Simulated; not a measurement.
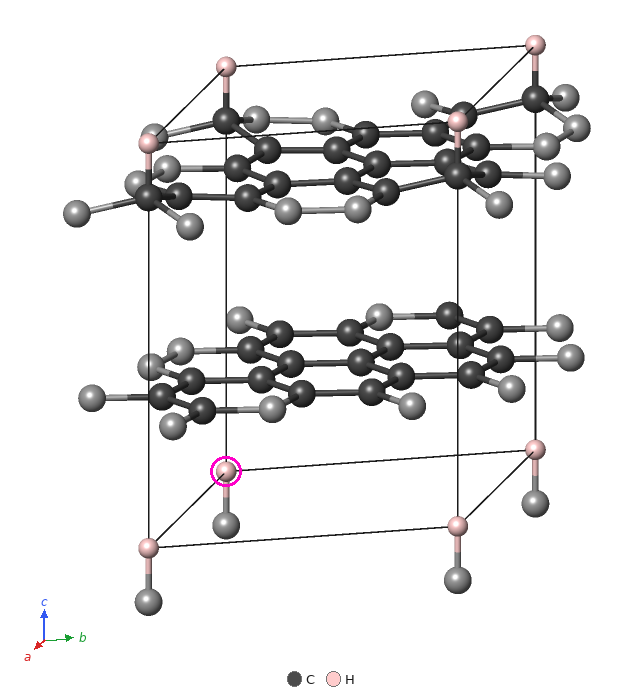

A ball-and-stick rendering, viewed slightly off an axis. Lines trace the edges of the simulation cell. Neighbours across the faces are drawn wherever a bond reaches them, in fainter colours.

The cell is given by a = 6.53 Å, b = 6.53 Å, c = 8.47 Å, α = 90.00°, β = 90.00°, γ = 120.00°.

The composition is HC28.

In how many dimensions do the bonds extend?

The contacts within bonding distance build C and HC14 layers parallel to (001).

Name the atom inside the ring and give its neighbours.

It is the only hydrogen atom in the cell, bonded to one C at about 1.1 Å.

The cell started as a structure listed in the Materials Project, repeated into a supercell with a point defect put in. Later steps of the study changed the cell or its atoms. The atoms were relaxed in a fixed cell with the program, DFT PBE, scalar-relativistic, plane waves, PAW.

The PBE relaxation behind this (29 atoms in its input) needed 14 min (wall time) on 4 threads of AMD EPYC (Zen 3), with a peak memory of 1.2 GiB. The host was shared, and the program was a development build.
